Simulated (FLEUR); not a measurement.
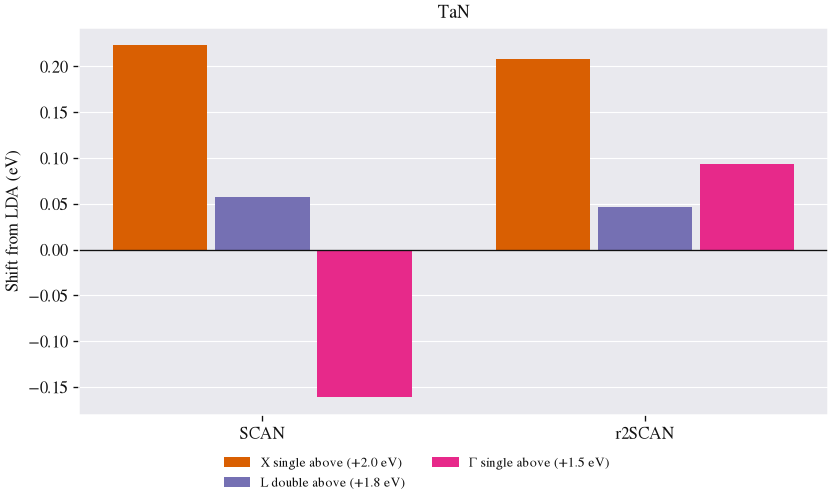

Levels near the Fermi level of rocksalt TaN, space group Fm-3m (No. 225), 2 atoms in the primitive cell (cubic a = 4.423 Å), a metal, by three methods on one cell, as shifts from LDA. Each level is counted from the Fermi level of its run and named by k point, degeneracy (spin aside) and side; the legend gives its LDA energy.

**Which method departs most from LDA, and how?**

SCAN: it moves X single above by +0.22 eV, L double above by +0.06 eV and Γ single above by −0.16 eV.

| method | X single above (eV) | L double above (eV) | Γ single above (eV) |
| --- | --- | --- | --- |
| LDA | 1.98 | 1.80 | 1.50 |
| SCAN | 2.20 | 1.86 | 1.34 |
| r2SCAN | 2.19 | 1.85 | 1.60 |

Settings. LDA: all-electron, 10×10×10 k mesh, Fermi-Dirac smearing of 0.05 eV (FLEUR MaX-R8.1 (later development tree)). SCAN: all-electron, 10×10×10 k mesh, Fermi-Dirac smearing of 0.05 eV (FLEUR MaX-R8.1 (later development tree)). r2SCAN: all-electron, 10×10×10 k mesh, Fermi-Dirac smearing of 0.05 eV (FLEUR MaX-R8.1 (later development tree)). No run carries moments or holds spin-orbit coupling.

Spin-orbit coupling is left out, which matters for Ta. The usual form of TaN is the ε phase (P-62m). SCAN and r2SCAN: the meta-GGA is that of a development version, with a GGA for the radial functions and cores and without core tails. The Fermi levels are those of this mesh and smearing.

Wall times with 2 atoms in the input: LDA equation of state, 35 s on one thread of Arm Neoverse V2; SCAN band structure, 57 s on one thread of Arm Neoverse V1; r2SCAN band structure, 82 s on one thread of Arm Neoverse N1. Launch command of the longest: `inpgen -f crystal.txt -profile fastHighL; fleur_MPI; fleur_MPI (bands)`. This isn't a like-for-like benchmark. The hosts were shared with other jobs.
